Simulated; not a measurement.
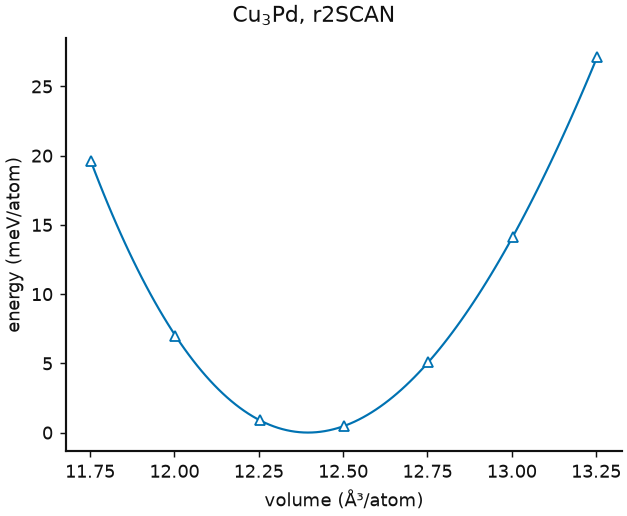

The plot gives the computed energy against volume for Cu₃Pd, space group P4/mmm (No. 123).

The given structure:
```cif
data_structure
_symmetry_space_group_name_H-M 'P 1'
_symmetry_Int_Tables_number 1
_cell_length_a 3.6970
_cell_length_b 3.6970
_cell_length_c 3.6590
_cell_angle_alpha 90.000
_cell_angle_beta 90.000
_cell_angle_gamma 90.000
_cell_volume 50.01
loop_
_atom_site_label
_atom_site_type_symbol
_atom_site_fract_x
_atom_site_fract_y
_atom_site_fract_z
_atom_site_occupancy
Pd1 Pd 0.00000 0.00000 0.00000 1
Cu1 Cu 0.50000 0.50000 0.00000 1
Cu2 Cu 0.50000 0.00000 0.50000 1
Cu3 Cu 0.00000 0.50000 0.50000 1
```

Method: plane-wave DFT, no spin polarisation; energies at scaled volumes of the given cell, shape and fractions fixed, counted from the fit's minimum, third-order Birch-Murnaghan fit. Level: r2SCAN.

k mesh 7×7×7; occupations Fermi–Dirac; smearing width 0.05 eV; potentials built-in PAW; wave cutoff 500 eV; density cutoff 2000 eV.

This calculation gives: equilibrium volume 12.40 Å³/atom and bulk modulus 168 GPa.

Now the level changes from r2SCAN to LDA. The second calculation uses wave cutoff 420.0 eV. What happens?

The equilibrium volume falls from 12.40 to 11.79 Å³/atom (−4.9 %) and the bulk modulus rises from 168 to 198 GPa (+18 %).

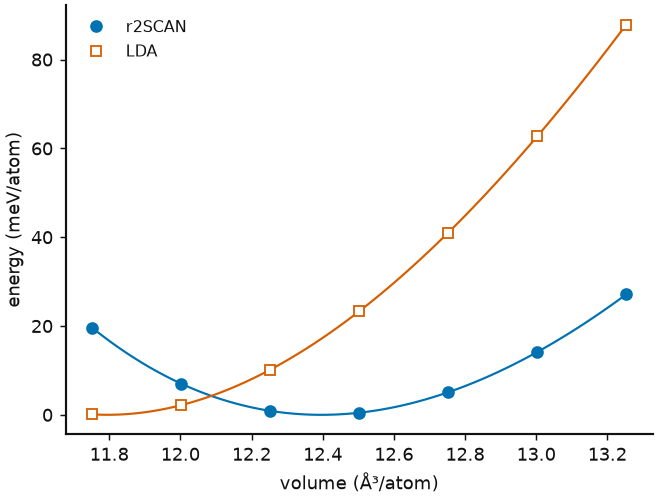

The two results together.

For r2SCAN, limits of the calculation: the atomic fractions, and in a volume scan the shape, are frozen while scaling, which makes layered, chain and framework solids too stiff.

For LDA, limits of the calculation: the fit and the printed pressures may not fully agree, or the minimum may lie near the end of the range; the atomic fractions, and in a volume scan the shape, are frozen while scaling, which makes layered, chain and framework solids too stiff.

V0 and the bulk modulus come from third-order Birch–Murnaghan fits.

Wall times with 4 atoms in the input: LDA single point (7 runs), 3.1 to 4.5 s each; r2SCAN single point (7 runs), 8.3 to 11 s each; LDA equation of state, 24 s; r2SCAN equation of state, 69 s. They ran on 2 threads of Arm Neoverse V1. This isn't a like-for-like benchmark. The hosts were shared, so the times are rough. The program was a development build.
